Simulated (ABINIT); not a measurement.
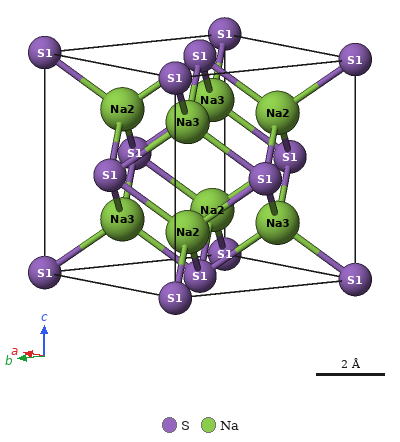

*The input geometry (ball-and-stick view of the cell 4 times as large as that of the calculation, set on its symmetry axes, seen at an oblique angle; atoms are numbered from 1 in the order of the input).*

Near neighbours in the crystal (not all of them lie inside the picture): S has 8 Na at 2.83 Å; Na has 4 S at 2.83 Å.

## Geometry relaxation of Na₂S (part 1 of 2)

Na₂S (3 atoms in the cell), computed with Kohn-Sham DFT of a periodic cell, PBE, PseudoDojo NC SR PBE v0.5 standard, no spin polarisation (ABINIT 10.8.3).

The structure derives from an entry of the Crystallography Open Database.

**Input file**
```
pp_dirpath "./"
pseudos "S.upf, Na.upf"

acell 4.6294280964 4.6294280964 4.6294280964 Angstrom
rprim
     0.0000000000     0.7071067812     0.7071067812
     0.7071067812     0.0000000000     0.7071067812
     0.7071067812     0.7071067812     0.0000000000
ntypat 2
znucl 16 11
natom 3
typat 1 2 2
chkprim 0
chksymtnons 0
tolsym 1.0e-6
xred
            0.0            0.0            0.0
            3/4            3/4            3/4
            1/4            1/4            1/4

ecut 44.0
ecutsm 0.5

kptopt 1
ngkpt 5 5 5
nshiftk 1
shiftk 0.0 0.0 0.0

ixc 11

nband 16
occopt 3
tsmear 0.00183747

nstep 80
tolvrs 1.0e-12

iomode 3
prteig 0
prtebands 0
prtwf 0
prtden 0

ionmov 2
optcell 2
ntime 50
tolmxf 2.0e-5
dilatmx 1.08
```

Hardware: 1 thread of Arm Neoverse V2, 24 GiB of memory available, shared host.

Launch command:
```bash
abinit run.abi > log 2>&1
```

**Output**
```
.Version 10.8.3 of ABINIT
 Symmetries : space group Fm -3 m (#225); Bravais cF (face-center cubic)
================================================================================
 Values of the parameters that define the memory need of the present run
     intxc =       0    ionmov =       2      iscf =       7    lmnmax =       6
     lnmax =       6     mgfft =      60  mpssoang =       3    mqgrid =    3001
     natom =       3  nloc_mem =       1    nspden =       1   nspinor =       1
    nsppol =       1      nsym =      48    n1xccc =    2501    ntypat =       2
    occopt =       3   xclevel =       2
       mpw =        8347          nfft =      216000          nkpt =          10
================================================================================
================================================================================

--------------------------------------------------------------------------------
------------- Echo of variables that govern the present computation ------------
--------------------------------------------------------------------------------
 -outvars: echo values of preprocessed input variables --------
            acell      8.7483512218E+00  8.7483512218E+00  8.7483512218E+00 Bohr
              amu      3.20660000E+01  2.29897680E+01
          chkprim           0
      chksymtnons           0
          dilatmx      1.08000000E+00
             ecut      4.40000000E+01 Hartree
           ecutsm      5.00000000E-01 Hartree
           ionmov           2
              ixc          11
         kptrlatt        5    0    0      0    5    0      0    0    5
          kptrlen      4.37417561E+01
            natom           3
            nband          16
            ngfft          60      60      60
             nkpt          10
            nstep          80
             nsym          48
            ntime          50
           ntypat           2
           occopt           3
          optcell           2
           prtden           0
        prtebands           0
           prteig           0
            prtwf           0
            rprim      0.0000000000E+00  7.0710678120E-01  7.0710678120E-01
                       7.0710678120E-01  0.0000000000E+00  7.0710678120E-01
                       7.0710678120E-01  7.0710678120E-01  0.0000000000E+00
          spgroup         225
           tolmxf      2.00000000E-05
           tolsym      1.00000000E-06
           tolvrs      1.00000000E-12
           tsmear      1.83747000E-03 Hartree
            typat      1  2  2
           xangst      0.0000000000E+00  0.0000000000E+00  0.0000000000E+00
                       4.9102500001E+00  4.9102500001E+00  4.9102500001E+00
                       1.6367500000E+00  1.6367500000E+00  1.6367500000E+00
            xcart      0.0000000000E+00  0.0000000000E+00  0.0000000000E+00
                       9.2790277099E+00  9.2790277099E+00  9.2790277099E+00
                       3.0930092366E+00  3.0930092366E+00  3.0930092366E+00
             xred      0.0000000000E+00  0.0000000000E+00  0.0000000000E+00
                       7.5000000000E-01  7.5000000000E-01  7.5000000000E-01
                       2.5000000000E-01  2.5000000000E-01  2.5000000000E-01
            znucl       16.00000   11.00000

================================================================================

 chkinp: Checking input parameters for consistency.

================================================================================
== DATASET  1 ==================================================================

--- !DatasetInfo
iteration_state: {dtset: 1, }
dimensions: {natom: 3, nkpt: 10, mband: 16, nsppol: 1, nspinor: 1, nspden: 1, mpw: 8347, }
cutoff_energies: {ecut:  44.0, pawecutdg:  -1.0, }
electrons: {nelect:   2.40000000E+01, charge:   0.00000000E+00, occopt:   3.00000000E+00, tsmear:   1.83747000E-03, }
meta: {optdriver: 0, ionmov: 2, optcell: 2, iscf: 7, paral_kgb: 0, }
...

 Exchange-correlation functional for the present dataset will be:
  GGA: Perdew-Burke-Ernzerhof functional - ixc=11
  J.P.Perdew, K.Burke, M.Ernzerhof, PRL 77, 3865 (1996)

 Real(R)+Recip(G) space primitive vectors, cartesian coordinates (Bohr,Bohr^-1):
 R(1)=  0.0000000  6.1860185  6.1860185  G(1)= -0.0808274  0.0808274  0.0808274
 R(2)=  6.1860185  0.0000000  6.1860185  G(2)=  0.0808274 -0.0808274  0.0808274
 R(3)=  6.1860185  6.1860185  0.0000000  G(3)=  0.0808274  0.0808274 -0.0808274
 Unit cell volume ucvol=  4.7343857E+02 bohr^3
 Angles (23,13,12)=  6.00000000E+01  6.00000000E+01  6.00000000E+01 degrees

 getcut: wavevector=  0.0000  0.0000  0.0000  ngfft=  60  60  60
         ecut(hartree)=     51.322   => boxcut(ratio)=   2.12672

--- Pseudopotential description ------------------------------------------------
- pspini: atom type   1  psp file is ./S.upf
  16.00000   6.00000  220131                  znucl, zion, pspdat
12 -101130 2 -1 1148                          pspcod,pspxc,lmax,lloc,mmax
     nproj     2     2     2

- pspini: atom type   2  psp file is ./Na.upf
  11.00000   9.00000  171031                  znucl, zion, pspdat
12 -101130 1 -1 1992                          pspcod,pspxc,lmax,lloc,mmax
     nproj     2     2     0

   6.66323478E+02                                ecore*ucvol(ha*bohr**3)
--------------------------------------------------------------------------------

================================================================================

=== [ionmov= 2] Broyden-Fletcher-Goldfarb-Shanno method (forces)
================================================================================

--- Iteration: ( 1/50) Internal Cycle: (1/1)
--------------------------------------------------------------------------------

---SELF-CONSISTENT-FIELD CONVERGENCE--------------------------------------------

--- !BeginCycle
iteration_state: {dtset: 1, itime: 1, icycle: 1, }
solver: {iscf: 7, nstep: 80, nline: 4, wfoptalg: 0, }
tolerances: {tolvrs: 1.00E-12, }
...

     iter   Etot(hartree)      deltaE(h)  residm     vres2
 ETOT  1  -102.38637667214    -1.024E+02 2.466E-01 7.821E+02
 ETOT  2  -102.54405359672    -1.577E-01 3.391E-03 9.480E+01
 ETOT  3  -102.55078483030    -6.731E-03 1.416E-04 4.910E-01
 ETOT  4  -102.55079686027    -1.203E-05 1.917E-05 3.912E-02
 ETOT  5  -102.55079831742    -1.457E-06 1.906E-06 7.906E-03
 ETOT  6  -102.55079851171    -1.943E-07 2.811E-06 1.665E-03
 ETOT  7  -102.55079858127    -6.956E-08 1.494E-06 1.230E-04
 ETOT  8  -102.55079858299    -1.720E-09 3.032E-06 1.793E-06
 ETOT  9  -102.55079858306    -6.673E-11 1.963E-06 1.033E-08
 ETOT 10  -102.55079858305     8.825E-12 4.198E-06 8.438E-11
 ETOT 11  -102.55079858305     7.816E-13 2.676E-06 3.531E-12
 ETOT 12  -102.55079858305    -2.444E-12 5.758E-06 2.274E-13

 At SCF step   12       vres2   =  2.27E-13 < tolvrs=  1.00E-12 =>converged.

 Cartesian components of stress tensor (hartree/bohr^3)
  sigma(1 1)= -1.08610579E-05  sigma(3 2)=  0.00000000E+00
  sigma(2 2)= -1.08610579E-05  sigma(3 1)=  0.00000000E+00
  sigma(3 3)= -1.08610579E-05  sigma(2 1)=  0.00000000E+00

--- !ResultsGS
iteration_state: {dtset: 1, itime: 1, icycle: 1, }
comment   : Summary of ground state results
lattice_vectors:
- [  0.0000000,   6.1860185,   6.1860185, ]
- [  6.1860185,   0.0000000,   6.1860185, ]
- [  6.1860185,   6.1860185,   0.0000000, ]
lattice_lengths: [   8.74835,    8.74835,    8.74835, ]
lattice_angles: [ 60.000,  60.000,  60.000, ] # degrees, (23, 13, 12)
lattice_volume:   4.7343857E+02
convergence: {deltae: -2.444E-12, res2:  2.274E-13, residm:  5.758E-06, diffor: null, }
etotal    :  -1.02550799E+02
entropy   :   0.00000000E+00
fermie    :   6.14530724E-02
cartesian_stress_tensor: # hartree/bohr^3
- [ -1.08610579E-05,   0.00000000E+00,   0.00000000E+00, ]
- [  0.00000000E+00,  -1.08610579E-05,   0.00000000E+00, ]
- [  0.00000000E+00,   0.00000000E+00,  -1.08610579E-05, ]
pressure_GPa:   3.1954E-01
xred      :
- [  0.0000E+00,   0.0000E+00,   0.0000E+00,  S]
- [  7.5000E-01,   7.5000E-01,   7.5000E-01, Na]
- [  2.5000E-01,   2.5000E-01,   2.5000E-01, Na]
cartesian_forces: # hartree/bohr
- [  8.50154704E-32,  -4.81754332E-31,   1.41692451E-31, ]
- [  5.10092822E-31,  -1.07686262E-30,   3.96738862E-31, ]
- [ -5.95108293E-31,   1.55861696E-30,  -5.38431312E-31, ]
force_length_stats: {min:   5.09305034E-31, max:   1.75309697E-30, mean:   1.17276000E-30, }
...

 Integrated electronic density in atomic spheres:
 ------------------------------------------------
 Atom  Sphere_radius  Integrated_density
    1        2.00000          3.91072612
    2        2.00000          7.95692581
    3        2.00000          7.95692581

---OUTPUT-----------------------------------------------------------------------

 Cartesian coordinates (xcart) [bohr]
  0.00000000000000E+00  0.00000000000000E+00  0.00000000000000E+00
  9.27902770985845E+00  9.27902770985845E+00  9.27902770985845E+00
  3.09300923661948E+00  3.09300923661948E+00  3.09300923661948E+00
 Reduced coordinates (xred)
  0.00000000000000E+00  0.00000000000000E+00  0.00000000000000E+00
  7.50000000000000E-01  7.50000000000000E-01  7.50000000000000E-01
  2.50000000000000E-01  2.50000000000000E-01  2.50000000000000E-01
 Cartesian forces (fcart) [Ha/bohr]; max,rms= 1.55862E-30 7.38615E-31 (free atoms)
  8.50154703582674E-32 -4.81754332030182E-31  1.41692450597112E-31
  5.10092822149604E-31 -1.07686262453805E-30  3.96738861671914E-31
 -5.95108292507872E-31  1.55861695656823E-30 -5.38431312269027E-31
 Gradient of E wrt nuclear positions in reduced coordinates (gred)
  2.10362908058937E-30 -1.40241938705958E-30  2.45423392735426E-30
  4.20725816117873E-30 -5.60967754823831E-30  3.50604846764894E-30
 -6.31088724176809E-30  7.01209693529788E-30 -5.96028239500320E-30
 Scale of Primitive Cell (acell) [bohr]
  8.74835122177861E+00  8.74835122177861E+00  8.74835122177861E+00
 Real space primitive translations (rprimd) [bohr]
  0.00000000000000E+00  6.18601847323896E+00  6.18601847323896E+00
  6.18601847323896E+00  0.00000000000000E+00  6.18601847323896E+00
  6.18601847323896E+00  6.18601847323896E+00  0.00000000000000E+00
 Unitary Cell Volume (ucvol) [Bohr^3]=  4.73438567172499E+02
 Angles (23,13,12)= [degrees]
  6.00000000000000E+01  6.00000000000000E+01  6.00000000000000E+01
 Lengths [Bohr]
  8.74835122194505E+00  8.74835122194505E+00  8.74835122194505E+00
 Stress tensor in cartesian coordinates (strten) [Ha/bohr^3]
 -1.08610579289100E-05  0.00000000000000E+00  0.00000000000000E+00
  0.00000000000000E+00 -1.08610579289100E-05  0.00000000000000E+00
  0.00000000000000E+00  0.00000000000000E+00 -1.08610579289091E-05
 Total energy (etotal) [Ha]= -1.02550798583049E+02

--- Iteration: ( 2/50) Internal Cycle: (1/1)
--------------------------------------------------------------------------------

---SELF-CONSISTENT-FIELD CONVERGENCE--------------------------------------------

--- !BeginCycle
iteration_state: {dtset: 1, itime: 2, icycle: 1, }
solver: {iscf: 7, nstep: 80, nline: 4, wfoptalg: 0, }
tolerances: {tolvrs: 1.00E-12, }
...

     iter   Etot(hartree)      deltaE(h)  residm     vres2
 ETOT  1  -102.55078915500    -1.026E+02 9.366E-06 2.550E-01
 ETOT  2  -102.55080156879    -1.241E-05 1.095E-05 1.456E-02
 ETOT  3  -102.55080309937    -1.531E-06 5.882E-06 6.919E-03
 ETOT  4  -102.55080337402    -2.746E-07 1.358E-05 5.695E-04
 ETOT  5  -102.55080338392    -9.903E-09 7.233E-06 3.648E-05
 ETOT  6  -102.55080338477    -8.502E-10 1.736E-05 2.755E-06
 ETOT  7  -102.55080338487    -1.029E-10 8.921E-06 2.107E-08
 ETOT  8  -102.55080338486     6.807E-12 2.134E-05 1.280E-09
 ETOT  9  -102.55080338486     6.281E-12 1.067E-05 5.976E-12
 ETOT 10  -102.55080338486    -5.230E-12 2.532E-05 1.564E-13

 At SCF step   10       vres2   =  1.56E-13 < tolvrs=  1.00E-12 =>converged.

 Cartesian components of stress tensor (hartree/bohr^3)
  sigma(1 1)= -9.88602308E-06  sigma(3 2)=  0.00000000E+00
  sigma(2 2)= -9.88602308E-06  sigma(3 1)=  0.00000000E+00
  sigma(3 3)= -9.88602308E-06  sigma(2 1)=  0.00000000E+00
```

Time and hardware: the PBE cell relaxation behind this (3 atoms in its input) needed 2 min (wall time) on one thread of Arm Neoverse V2. The machine was shared with other jobs, which can slow a run.
